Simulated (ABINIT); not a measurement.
Dielectric calculation of CaC$_{2}$ (part 3 of 3)

Continued. System: CaC$_{2}$ (I4/mmm, 3 atoms in the cell). Method: Kohn-Sham DFT of a periodic cell, PBE, PseudoDojo NC SR PBE v0.4.1 standard, no spin polarisation (ABINIT 10.8.3); cutoff 1115.67 eV, 6×6×6 k-mesh, fixed occupations. The structure derives from a Materials Project entry.

Geometry of the input (Å; fractional positions):
```
-1.9454  1.9454  3.1939
1.9454  -1.9454  3.1939
1.9454  1.9454  -3.1939
Ca 0.0000  0.0000  0.0000
C  0.4014  0.4014  0.0000
C  0.5986  0.5986  -0.0000
```

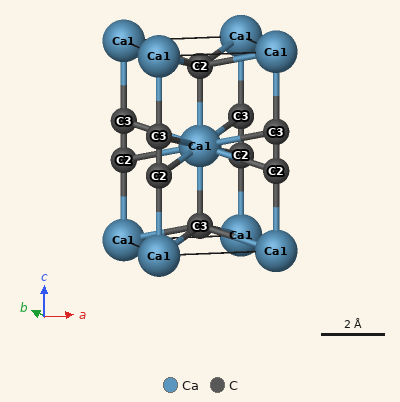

**Figure 1.** The structure (ball-and-stick view of the cell 2 times as large as that of the calculation, set on its symmetry axes, seen slightly off an axis; atoms are numbered from 1 in the order of the input).

## File anaddb.abo, continued
```
 The violation of the charge neutrality conditions
 by the effective charges is as follows :
    atom        electric field
 displacement     direction
       1               1       -0.000645        0.000000
       1               2        0.000000        0.000000
       1               3       -0.000000        0.000000
       2               1        0.000000        0.000000
       2               2       -0.000645        0.000000
       2               3       -0.000000        0.000000
       3               1        0.000000        0.000000
       3               2       -0.000000        0.000000
       3               3       -0.000395        0.000000

 Effective charge tensors after
 imposition of the charge neutrality (if requested by user),
 and eventual restriction to some part :
   atom    displacement
         1         1    2.351330E+00    1.425364E-15   -1.865447E-15
         1         2    1.721424E-15    2.351330E+00   -2.457566E-15
         1         3    1.057759E-16   -1.057759E-16    2.080025E+00
         2         1   -1.175665E+00   -7.126822E-16    9.327234E-16
         2         2   -8.607120E-16   -1.175665E+00    1.228783E-15
         2         3   -5.288797E-17    5.288797E-17   -1.040013E+00
         3         1   -1.175665E+00   -7.126822E-16    9.327234E-16
         3         2   -8.607120E-16   -1.175665E+00    1.228783E-15
         3         3   -5.288797E-17    5.288797E-17   -1.040013E+00
 Now, the imaginary part of the dynamical matrix is zeroed

================================================================================

 anaddb : the run completed successfully.
```

The ABINIT run behind this (3 atoms in its input) took 8.7 min (wall time) on one thread of Intel Xeon 6975P-C (Granite Rapids). The host was shared with other jobs.
